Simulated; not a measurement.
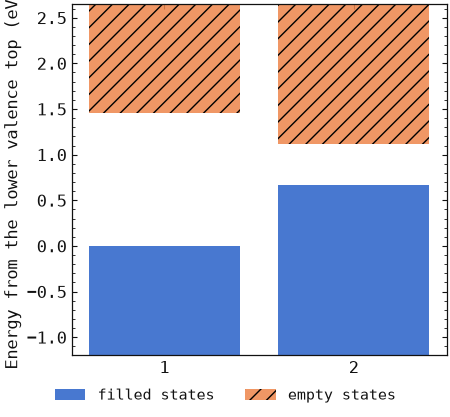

Band line-up at the interface of GaP(110) with a film of GaAs(110) strained to its plane (in-plane strains −3.9 and −3.9 %); bulk band edges are aligned through the mean electrostatic potential of the relaxed stack. Level of theory: DFT PBEsol, scalar-relativistic, plane waves, PAW.

**Which column is which crystal?**

1 is GaP and 2 is GaAs. The gap of GaP is 1.45 eV and that of the strained GaAs 0.44 eV.

**What are the offsets and the type of line-up?**

Going from GaP to GaAs, the valence top moves by 0.67 eV and the conduction bottom by −0.34 eV. The line-up is type I (straddling): both edges of GaAs lie inside the gap of GaP, so electrons and holes both collect in GaAs.

Semilocal gaps are too small, which bears most on the conduction side.
